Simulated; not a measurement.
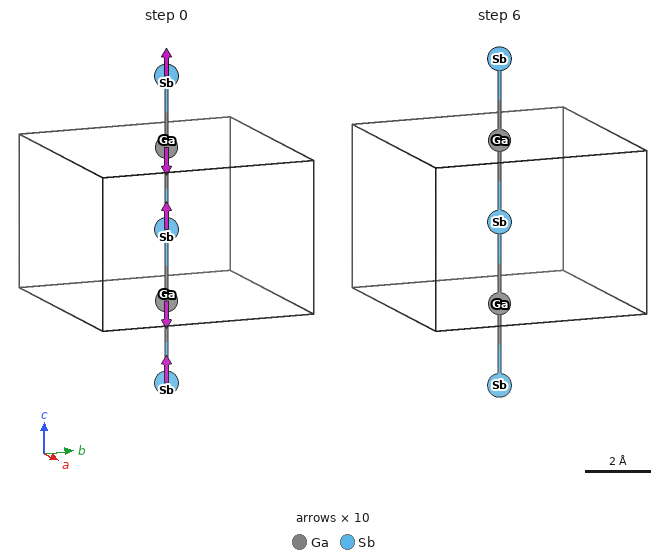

The structure of a wire of composition GaSb before (left) and after (right) a relaxation, at one scale. The purple arrows give the displacements (the part carried along by the change of the cell is left out), 10 times their true length.

The picture is a ball-and-stick view of the cell of the calculation, with the vacuum cut short, seen slightly off an axis.

Case: dimerised chain of atoms.

Computed with DFT PBE, scalar-relativistic, plane waves, PAW. Settings: plane-wave cutoff 420 eV; k-point mesh 1 × 1 × 13; occupations gaussian; smearing width 0.05 eV; collinear spin; cell relaxed at fixed a, b, alpha, beta, gamma; force threshold 0.01 eV/Å; at most 45 steps.

Question: Summarise the run.

Answer: The energy falls by 0.439 eV per cell of the calculation in 5 accepted moves (6 points after the start). The largest force component goes from 3.2 to 0.0002 eV/Å. At 1 point the geometry stayed and the basis and grid were re-selected for the new cell (energy shift of 0.6 meV per cell of the calculation at most each time). The largest moves relative to the structure's centre, 0.090 Å, are those of Ga and Sb atoms. Largest moves by element: Ga 0.090 Å, Sb 0.090 Å. Along the periodic axis the drawn cell goes c 4.843 → 5.153 Å (+6.4 %). Some distances before and after: Ga–Sb 2.252 → 2.576 Å, Ga–Sb 2.591 → 2.576 Å. The program noted that the starting moments weren't kept. The run may lie on a higher electronic state than the lowest, so the end point isn't shown to be the ground-state structure.

Limits of the set-up: the k-point mesh may be coarse for a cell with partly filled bands.

Cost: a run of the PBE cell relaxation behind this (2 atoms in its input) needed 40 s (wall time) on 2 threads of AMD EPYC 9R45 (Zen 5). Launch command: `dft run input.yaml --threads 2 --pin off --max-ram 5120MiB --backend cpu --events-out ev --progress --plain --runs-dir out`. The host was shared, and the program was a development build.
